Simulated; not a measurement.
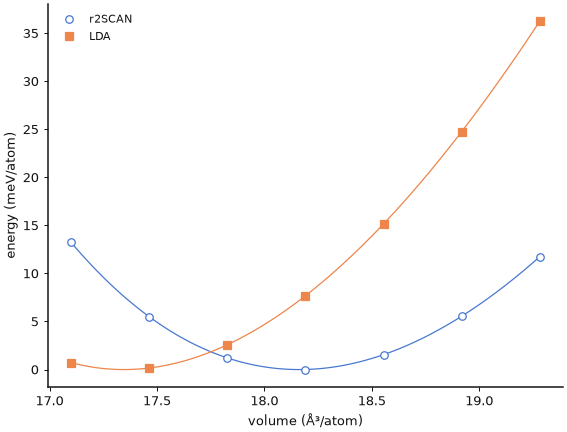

The picture above shows the energy against volume, with one curve for each functional, for Ga (space group P2_1/m).

Computed with an electronic-structure code: plane-wave DFT, no spin polarisation; energies at scaled volumes of the given cell, shape and fractions fixed, counted from the fit's minimum, third-order Birch-Murnaghan fit. All runs: no spin polarisation.

| setting | value |
| --- | --- |
| k mesh | 10×8×7 |
| occupations | Fermi–Dirac |
| smearing width | 0.05 eV |
| potentials | built-in PAW |

Settings that differ: r2SCAN: density cutoff 2000 eV, wave cutoff 500 eV; LDA: density cutoff 1680 eV, wave cutoff 420 eV.

Tabulate the plotted points.

r2SCAN:
| volume (Å³/atom) | energy (meV/atom) |
| --- | --- |
| 17.10 | 13.24 |
| 17.46 | 5.50 |
| 17.83 | 1.22 |
| 18.19 | 0.00 |
| 18.55 | 1.55 |
| 18.92 | 5.56 |
| 19.28 | 11.75 |

LDA:
| volume (Å³/atom) | energy (meV/atom) |
| --- | --- |
| 17.10 | 0.73 |
| 17.46 | 0.15 |
| 17.83 | 2.59 |
| 18.19 | 7.69 |
| 18.55 | 15.15 |
| 18.92 | 24.76 |
| 19.28 | 36.27 |

Caveats: the atomic fractions, and in a volume scan the shape, are frozen while scaling, which makes layered, chain and framework solids too stiff.

Wall times with 2 atoms in the input: LDA single point (7 runs), 1.2 to 1.7 s each; r2SCAN single point (7 runs), 6.8 to 9.9 s each; LDA equation of state, 10 s; r2SCAN equation of state, 59 s. They ran on 2 threads of AMD EPYC 9R45 (Zen 5) or Arm Neoverse V1. This isn't a like-for-like benchmark. The hosts were shared with other jobs. The program was a development build.
